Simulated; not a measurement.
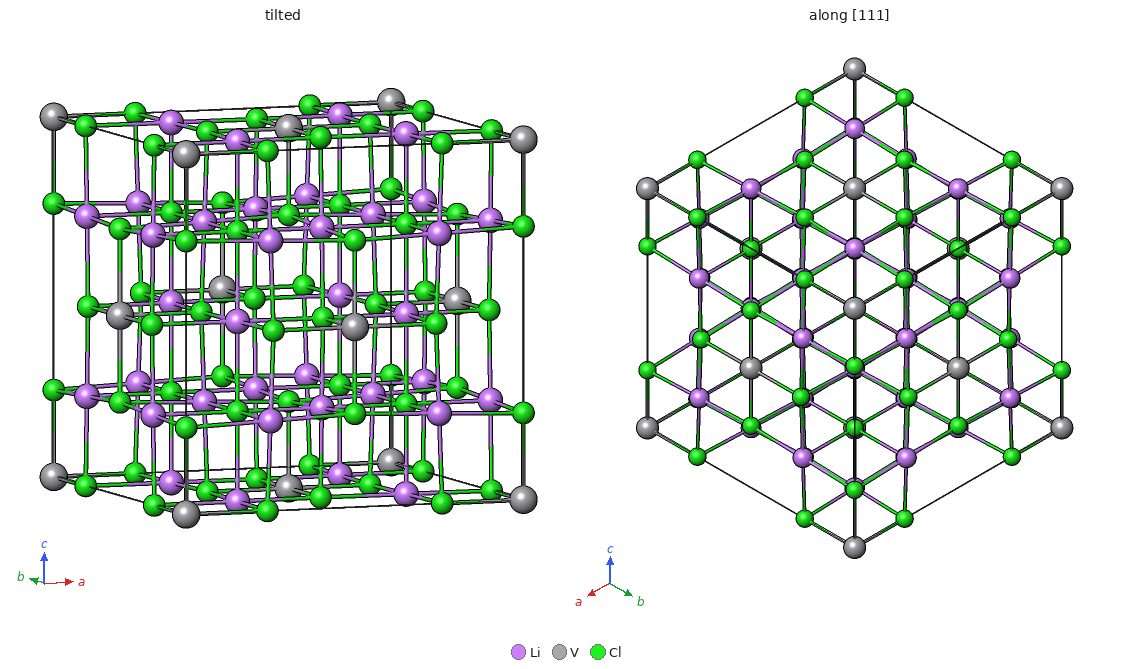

A ball-and-stick picture of a crystal structure, seen slightly off an axis and along [111]. The frame is the conventional unit cell; atoms at its boundary are shown with their periodic copies.

Notes on the structure:

- Its composition is Li₆VCl₈.
- Space group Fm-3m (No. 225), lattice face-centred cubic.
- With Z = 4, the cell contains 24 Li, 4 V, 32 Cl.
- About every Li there are six Cl in an octahedral arrangement. Around each V lie six Cl in an octahedral arrangement. Cl takes two kinds of site: 8c with six Li in an octahedral arrangement; 24e with four Li and one V in a square pyramidal arrangement.
- With all bonds counted the structure is a three-dimensional framework. Leaving out the bonds to Li, what remains is separate VCl6 groups.

It goes back to a structure as deposited in the Crystallography Open Database. The atoms were relaxed in a fixed cell with DFT, PBE, plane-wave PAW, scalar-relativistic.

Run time: the run behind this (15 atoms in its input) took 39 s of wall time on one thread of Intel Xeon 6975P-C (Granite Rapids). The host was shared, so the time is rough. The program was a development build.
